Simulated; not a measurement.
ZrAu$_{2}$: several calculations on one system

### Relaxation

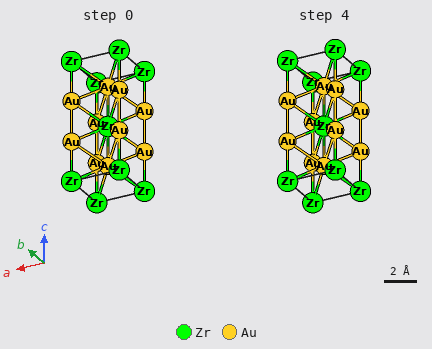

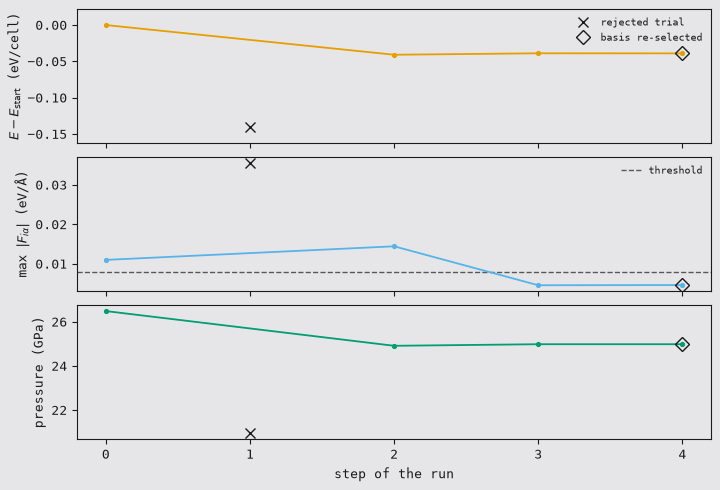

First and last geometry of a relaxation of crystalline ZrAu₂ (set up in I4/mmm), with the history of the run. The picture is a ball-and-stick view of the conventional cell (2 times the calculation's cell), seen from a free direction. Lengths and directions refer to the drawn axes.

Case: relaxed at 25 GPa.

Computed with DFT PBEsol, scalar-relativistic, plane waves, PAW. Set-up: plane-wave cutoff 420 eV; k-point mesh 16 × 16 × 16; occupations gaussian; smearing width 0.1 eV; target pressure 25 GPa; no spin polarisation; cell and atoms relaxed; force threshold 0.008 eV/Å; at most 50 steps.

What do the curves and the structures tell?

It converged. The energy falls by 38.9 meV per cell of the calculation in 2 accepted moves (4 points after the start). With the target pressure of 25 GPa, the enthalpy E + pV changes by −2.0 meV per cell of the calculation. Largest force component: 0.011 eV/Å at the start, 0.0046 eV/Å at the end. The pressure goes from 26.49 to 24.98 GPa. The line search rejected the trial step at point 1 of the run, counted from 0. At 1 point the geometry stayed and the basis and grid were re-selected for the new cell (energy shift of 0.1 meV per cell of the calculation at most each time). The atoms keep their places relative to the cell (all moves are under 0.005 Å). The volume changes by +0.5 %, with a = b 3.396 → 3.394 Å (0.0 %), c 8.442 → 8.490 Å (+0.6 %). Near-neighbour distances that change, for instance: Au–Au 2.854 → 2.873 Å, Au–Zr 2.794 → 2.809 Å. The space group stays I4/mmm (No. 139). The run took about 50 core-seconds on a shared host.

### Relaxation

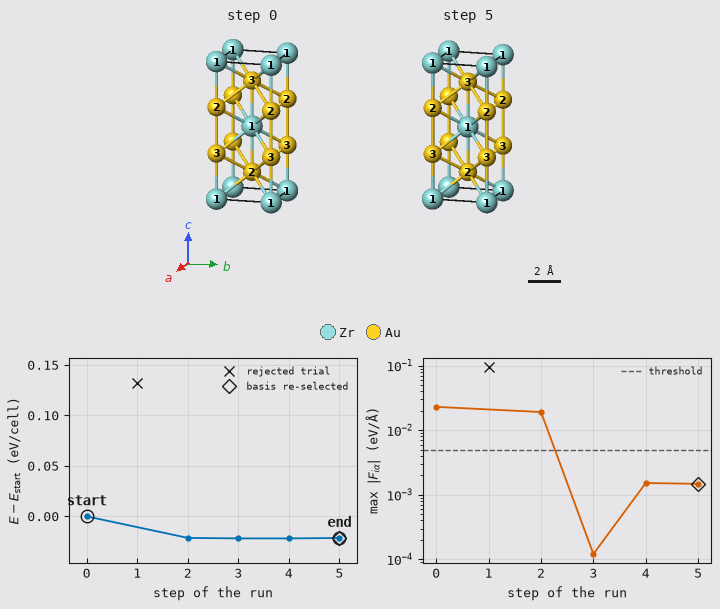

First and last geometry of a relaxation of a crystal of ZrAu₂ (set up in I4/mmm), with the history of the run. Style: ball-and-stick. Shown: the conventional cell (2 times the calculation's cell), slightly off an axis. Lengths and directions refer to the drawn axes.

Theory: DFT PBEsol, scalar-relativistic, plane waves, PAW.

Input
```yaml
crystal:
  lattice:
    - [-1.78522135, 1.78522135, 4.41547012]
    - [1.78522135, -1.78522135, 4.41547012]
    - [1.78522135, 1.78522135, -4.41547012]
  atoms:
    - { symbol: Zr, position: [0.0, 0.0, 0.0] }
    - { symbol: Au, position: [0.66831812, 0.66831812, 0.0] }
    - { symbol: Au, position: [0.33168188, 0.33168188, 0.0] }
basis:
  ecutwfc: 420
kpoints:
  mp_grid: { grid: [16, 16, 16] }
hamiltonian:
  xc: pbesol
scf:
  occupations: { method: gaussian, width: 0.1 }
output:
  forces: true
  stress: true
  eigenvalues: true
relax:
  adjacent_minimum: "off"
  f_tol: 0.005
  max_steps: 80
  cell: { stress_tol: 0.05 }
```

Launched with:
```bash
dft run input.yaml --threads 1 --pin off --max-ram 1331MiB --backend cpu --events-out ev --progress --plain --runs-dir out
```

Did the run converge, and what did it change?

It converged. No atom moves by more than 0.005 Å relative to the cell. Cell: a = b 3.570 → 3.542 Å (−0.8 %), c 8.831 → 8.733 Å (−1.1 %). Volume −2.7 %. Among the contacts that change: Zr1–Au2 2.929 → 2.893 Å, Au2–Au3 2.908 → 2.879 Å, Au2–Au3 (another image) 2.973 → 2.946 Å. The space group stays I4/mmm (No. 139). Over 3 accepted moves (5 points after the start) the energy falls by 21.4 meV per cell of the calculation. Largest force component: 0.023 eV/Å at the start, 0.0015 eV/Å at the end. The pressure goes from −4.32 to 0.00 GPa. The line search rejected the trial step at point 1 of the run, counted from 0. At 1 point the geometry stayed and the basis and grid were re-selected for the new cell (energy shift of 0.4 meV per cell of the calculation at most each time).

```json
{"step": "0", "E − E(0), meV/atom": "0.00", "largest force component, eV/Å": "0.0230", "pressure, GPa": "-4.32", "volume, Å³/atom": "18.763", "note": ""}
{"step": "1", "E − E(0), meV/atom": "44.17", "largest force component, eV/Å": "0.0948", "pressure, GPa": "14.24", "volume, Å³/atom": "17.012", "note": "rejected"}
{"step": "2", "E − E(0), meV/atom": "-7.11", "largest force component, eV/Å": "0.0191", "pressure, GPa": "-0.62", "volume, Å³/atom": "18.325", "note": ""}
{"step": "3", "E − E(0), meV/atom": "-7.28", "largest force component, eV/Å": "0.0001", "pressure, GPa": "-0.01", "volume, Å³/atom": "18.258", "note": ""}
{"step": "4", "E − E(0), meV/atom": "-7.28", "largest force component, eV/Å": "0.0015", "pressure, GPa": "0.00", "volume, Å³/atom": "18.258", "note": ""}
{"step": "5", "E − E(0), meV/atom": "-7.14", "largest force component, eV/Å": "0.0015", "pressure, GPa": "0.00", "volume, Å³/atom": "18.258", "note": "same geometry, new basis"}
```

### Series

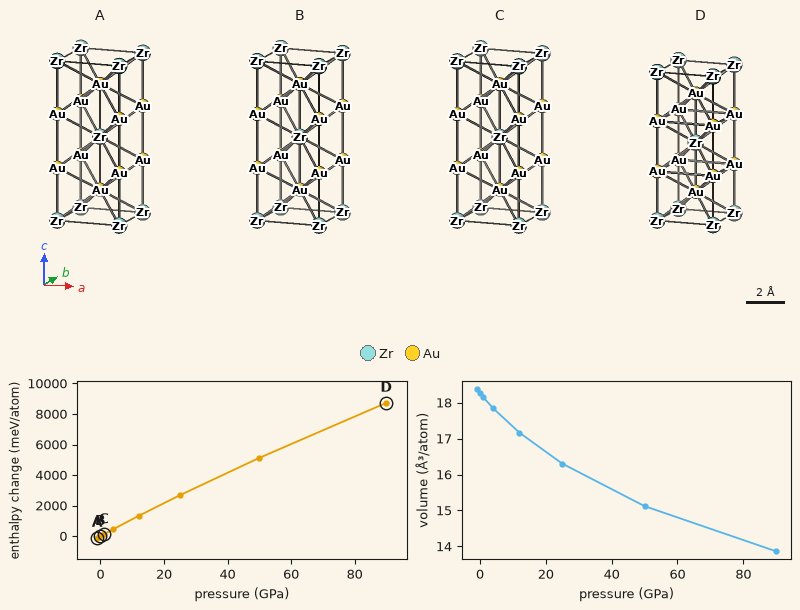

Members of a series of calculations on a crystal of ZrAu2 (set up in I4/mmm), marked on the first curve. A ball-and-stick model of the conventional cell (2 times the calculation's cell), seen slightly off an axis. Lengths and directions refer to the drawn axes.

Computed with DFT PBEsol, scalar-relativistic, plane waves, PAW. Set-up: plane-wave cutoff 420 eV; occupations gaussian; smearing width 0.1 eV; no spin polarisation. The k-mesh is chosen for each cell (16×16×16, 18×18×18).

### How does the crystal respond to pressure?

The structure is relaxed at several pressures. A (pressure −1.0 GPa): enthalpy change −114 meV/atom, volume 18.37 Å³ per atom. B (pressure 0.0 GPa): enthalpy change 0.0 meV/atom, volume 18.26 Å³ per atom. C (pressure 1.0 GPa): enthalpy change 114 meV/atom, volume 18.15 Å³ per atom. D (pressure 90.0 GPa): enthalpy change 8732 meV/atom, volume 13.86 Å³ per atom. The rest compares A with D. The volume changes by −24.5 %, with a = b 3.550 → 3.196 Å (−10.0 %), c 8.746 → 8.142 Å (−6.9 %). Near-neighbour distances before and after: Au–Au 3.550 → 3.196 Å, Au–Au 2.886 → 2.615 Å, Au–Zr 2.911 → 2.647 Å.
